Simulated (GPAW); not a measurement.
```
Nb O
1.0
     6.18220    0.00000    0.00000
     0.00000    5.25261    0.00000
    -2.80016    0.00000    5.13074
Nb O
4 10
Direct
  0.18970 0.03939 0.29506
  0.68970 0.53939 0.29506
  0.31030 0.53939 0.70494
  0.81030 0.03939 0.70494
  0.07688 0.71419 0.35373
  0.57688 0.21419 0.35373
  0.32310 0.56098 0.03605
  0.82310 0.06098 0.03605
  0.17690 0.06098 0.96395
  0.67690 0.56098 0.96395
  0.42312 0.21419 0.64627
  0.92313 0.71419 0.64627
  0.00000 0.28286 0.50000
  0.50000 0.78286 0.50000
```

Space group C2; a cell that goes back to a database of computed crystals (as listed there, or changed since), not necessarily the ambient phase; not relaxed (largest force 0.8 eV/Å); computed pressure about −7 GPa in this cell.

Computed with GPAW 26.7.0, Kohn-Sham DFT of a periodic cell, PBE, GPAW PAW data sets (gpaw-data 1.2.1).

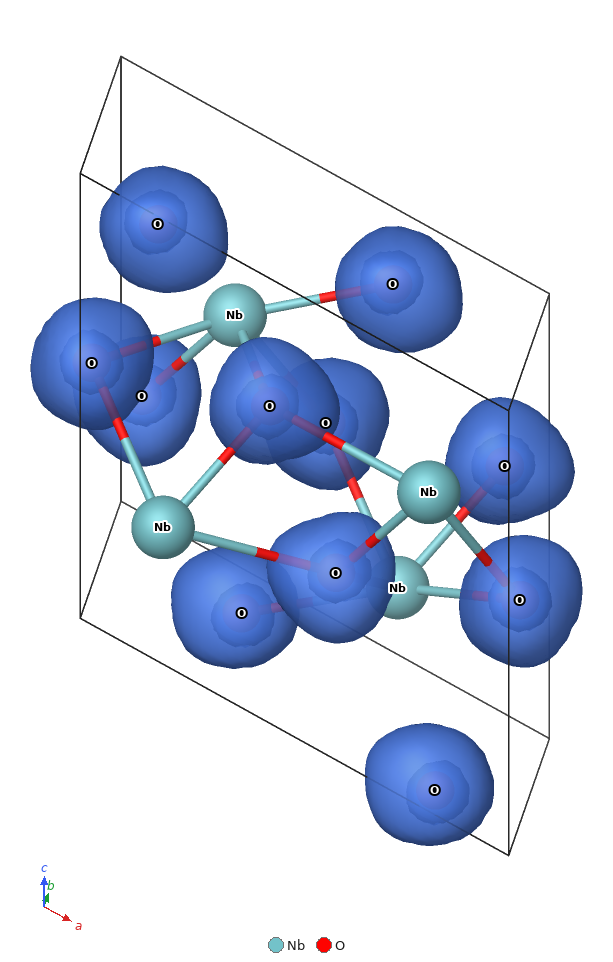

Nb2O5. Isosurface of the ELF at 0.75 (blue), seen at an oblique angle. Core shells and regions of very low density are left out. Sticks mark near contacts.

Core electrons are frozen (PAW), and the valence fields are smoothed inside the atomic spheres.

Q: Describe the localisation domains.

A: The ELF exceeds this value in ten regions wrapped around O (the valence shell of each), counted in one cell of 14 atoms. Any copies at cell faces, edges or corners count once. Profiles from the grid: Nb–O (1.90 Å): the ELF peaks at about 0.80 in the valence shell of O, 0.5 Å from its nucleus, and is about 0.45 at the midpoint. Nb–O (2.04 Å): the ELF peaks at about 0.85 in the valence shell of O, 0.6 Å from its nucleus, and drops to about 0.35 between the two atoms.

Q: Does the calculation make it a metal, or give it a gap?

A: It is gapped, with a Kohn–Sham gap of 1.9 eV at the computed k-points (the band edges may lie off the mesh, which would make the gap smaller).

Run time: a run of the PBE single point behind this (7 atoms in its input) needed 15 min of wall time on one thread of Intel Xeon at 2.5 GHz (Skylake/Cascade Lake). The host was shared, so the time is rough.
